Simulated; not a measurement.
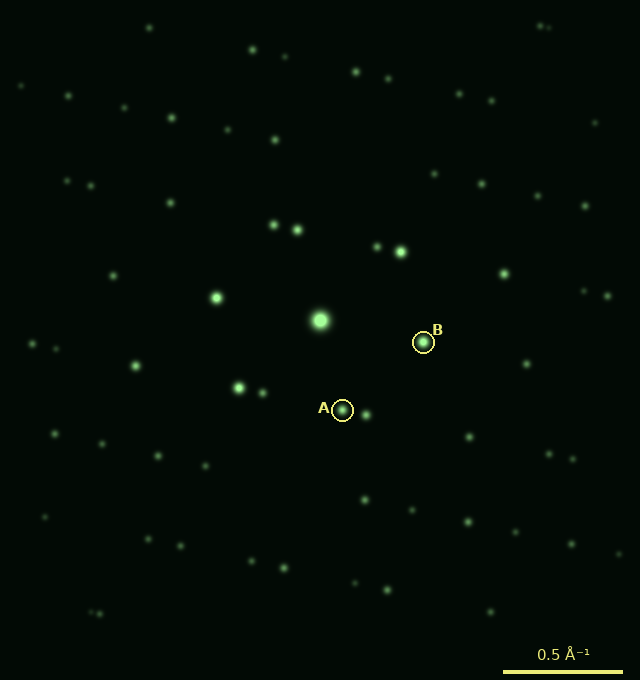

Computed electron diffraction pattern, 120 kV, single scattering only, B = 1 Å². Two individuals of a reflection twin are superposed (a geometric construction: whether this twin forms is not tested; the second individual is smaller and so fainter). Crystal: Ti, space group P6_3/mmc (No. 194), a = 2.950 Å, c = 4.686 Å (hexagonal axes), zone axis [101]. Structure: the input geometry of an electronic-structure calculation (not necessarily at equilibrium).

```
Ti
1.0
     2.95000    0.00000    0.00000
    -1.47500    2.55477    0.00000
     0.00000    0.00000    4.68600
Ti
2
Direct
  0.33333 0.66667 0.25000
  0.66667 0.33333 0.75000
```

In the first individual spot A is 0 -1 0 and spot B is 1 -1 -1.

Q: Find the twin plane.

A: (1-1-1). The spot positions of the combined pattern are mirror-symmetric about the row through 1 -1 -1 (d = 2.243 Å), which both individuals share, while a single individual has only symmetry 2mm without that mirror line. Friedel's law adds a mirror line at right angles, along which no low-index reflection lies.

Q: Which other reflections coincide?

A: Within the frame only the reflections of the common row coincide.

Run time: the calculation behind this (2 atoms in its input) needed 1.3 s (wall time) on 2 threads (processor not recorded). The command was `dft run input.yaml --threads 2 --pin off --max-ram 5120MiB --backend cpu --events-out ev --progress --plain --runs-dir out`. The program was a development build.
